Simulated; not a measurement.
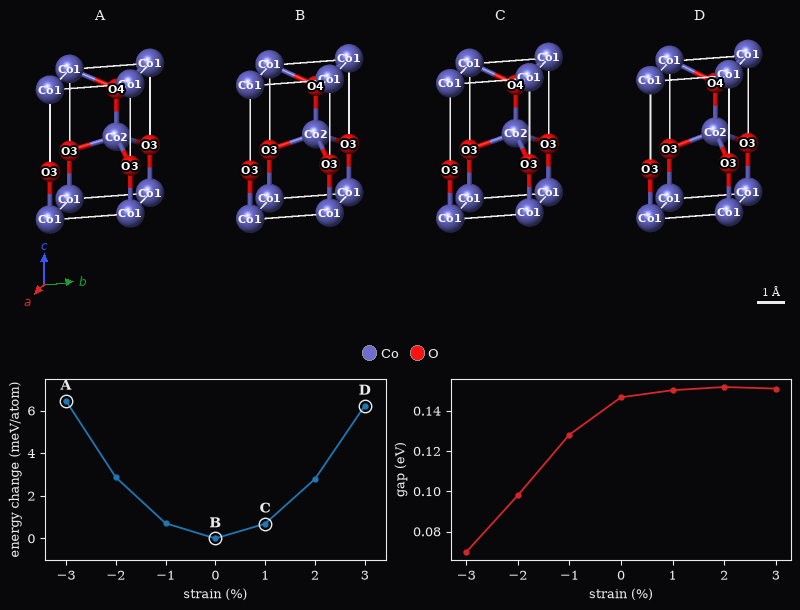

Members of a series of calculations on a crystal of CoO (set up in P6_3mc), marked on the first curve. A ball-and-stick model of the cell of the calculation, seen slightly off an axis.

All numbers below come from DFT PBE, scalar-relativistic, plane waves, PAW. (plane-wave cutoff 420 eV; k-point mesh 12 × 12 × 8; occupations gaussian; smearing width 0.01 eV; collinear spin)

Q: Which kind of strain is it, and how does the structure respond?

A: Uniaxial strain along c; a, b and atoms relaxed. A (strain −3.0 %): energy change 6.5 meV/atom, volume 11.40 Å³ per atom, gap 0.07 eV. B (strain 0.0 %): energy change 0.0 meV/atom, volume 11.49 Å³ per atom, gap 0.15 eV. C (strain 1.0 %): energy change 0.7 meV/atom, volume 11.51 Å³ per atom, gap 0.15 eV. D (strain 3.0 %): energy change 6.2 meV/atom, volume 11.56 Å³ per atom, gap 0.15 eV. The rest compares A with D. The volume changes by +1.4 %, with a = b 3.204 → 3.131 Å (−2.3 %), c 5.130 → 5.447 Å (+6.2 %). Among the bonded contacts that change: Co–O 1.890 → 1.928 Å, Co–O 1.969 → 1.975 Å.

Wall times with 4 atoms in the input, where recorded: PBE single point, 70 s on one thread of Arm Neoverse V1; PBE cell relaxation (6 runs), 2.9 to 3.7 min each on one thread of AMD EPYC 9R45 (Zen 5). The times give a sense of scale, and aren't a controlled comparison. The hosts were shared, and the program was a development build.
